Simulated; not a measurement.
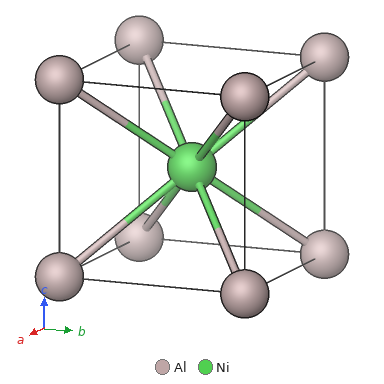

System: AlNi, space group Pm-3m (No. 221). The picture shows the conventional cell.

Starting cell:
```
CELL_PARAMETERS angstrom
2.88100 0.00000 0.00000
0.00000 2.88100 0.00000
0.00000 0.00000 2.88100
ATOMIC_POSITIONS crystal
Al 0.00000 0.00000 0.00000
Ni 0.50000 0.50000 0.50000
```

Computed with an electronic-structure code: periodic Kohn-Sham DFT of a crystal at fixed atoms, scaled to the stated factor times the given cell; pressure positive in compression, energy less spherical unpolarised free atoms. Level: PBE, collinear spin. The state reached is without moments.

method all-electron LAPW; relativity scalar; k mesh 13×13×13; occupations Fermi–Dirac; smearing width 0.05 eV; basis error target 0.5 (meV/atom); nucleus Gaussian.

V(given) is 11.96 Å³/atom.

Describe the result: the energy less free atoms and pressure against V/V(given). The V/V(given) takes the values 0.9400, 0.9405, 0.9600, 0.9800, 0.9900, 1.0000, 1.0100, 1.0200, 1.0400, 1.0600.

A third-order Birch–Murnaghan fit gives V0 = 12.10 Å³/atom, B0 = 159 GPa and B′ = 4.4. The energy less free atoms is −6.0448 eV/atom at V/V(given) 0.9400 and −6.0668 eV/atom at 1.0600; the lowest computed point is at V/V(given) 1.0100 (−6.0793 eV/atom), in a single well. The pressure falls from 13.8 GPa at V/V(given) 0.9400 to −6.7 GPa at 1.0600, and changes sign near 1.012.

```tsv
V/V(given)	energy less free atoms (eV/atom)	pressure (GPa)
0.9400	-6.0448	13.8
0.9405	-6.0453	13.7
0.9600	-6.0620	9.4
0.9800	-6.0731	5.5
0.9900	-6.0765	3.6
1.0000	-6.0785	1.9
1.0100	-6.0793	0.3
1.0200	-6.0790	-1.3
1.0400	-6.0749	-4.1
1.0600	-6.0668	-6.7
```

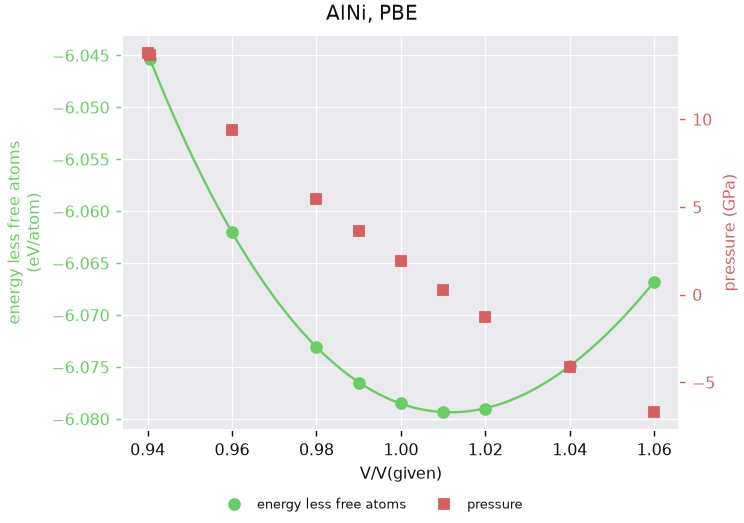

Note: the moment on Ni can depend on the start.

Timing: 10 timed runs behind this (inputs of 2 atoms) took 24 to 37 s of wall time each (median 29 s), on one thread of Intel Xeon Platinum 8488C (Sapphire Rapids). Launch command: `dft run input.yaml --threads 1 --pin off --max-ram 3072MiB --backend cpu --events-out ev --progress --plain --runs-dir out`. The hosts were shared, so the times are rough. The program was a development build.
